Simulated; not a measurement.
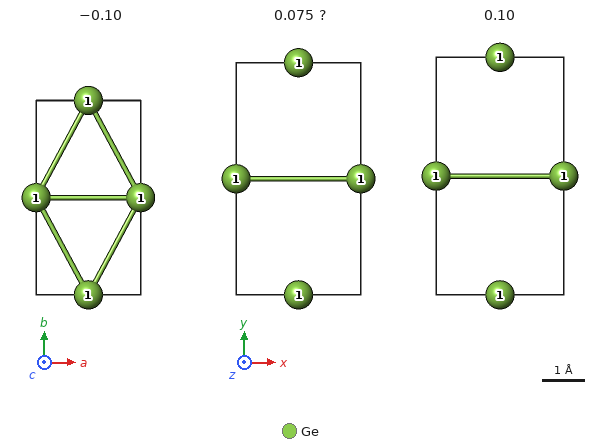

Energy scan for a crystal of Ge (Cmmm), in which the cell is strained equally along x and y, with the atoms kept at their fractional coordinates. x, y and z are the Cartesian axes of the input. The picture is a ball-and-stick view of the conventional cell (2 times the calculation's cell), seen along the c axis. Lengths and directions refer to the drawn axes.

The calculation used DFT PBE, scalar-relativistic, plane waves, PAW. Set-up: plane-wave cutoff 420 eV; k-point mesh 20 × 20 × 18; occupations gaussian; smearing width 0.15 eV; no spin polarisation. Energies (free energies at the smearing named) are counted from the cell as listed in its source, which wasn't relaxed.

```tsv
strain	E − E(ref) (meV/atom)
−0.1000	304
−0.0750	152
−0.0500	59
−0.0250	12
0.0000	0
0.0250	17
0.0500	56
0.0750	?
0.0875	142
0.1000	175
```

**Fill in the missing row.**

A straight line between the two neighbours gives 113 meV/atom. A cubic through the four nearest rows (0.0250, 0.0500, 0.0875, 0.1000) gives, with Lagrange weights, (−0.0667)(17) + (0.3333)(56) + (1.0667)(142) + (−0.3333)(175) = 111 meV/atom. The calculation gives 110 meV/atom, so the cubic is 1 meV/atom too high and the straight line 3 meV/atom too high, as the curve bends upwards here.

The whole profile:

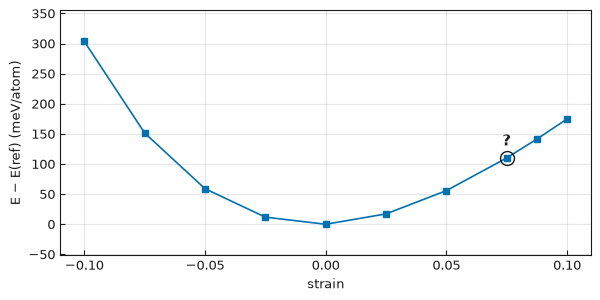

Timing: 10 of the runs behind this (PBE single point) took 13 to 26 s of wall time each (median 19 s), on one thread of Intel Xeon at 2.7 GHz. Launch command: `dft run input.yaml --threads 1 --pin off --max-ram 2560MiB --backend cpu --events-out ev --progress --plain --runs-dir out`. The hosts were shared, and the program was a development build.
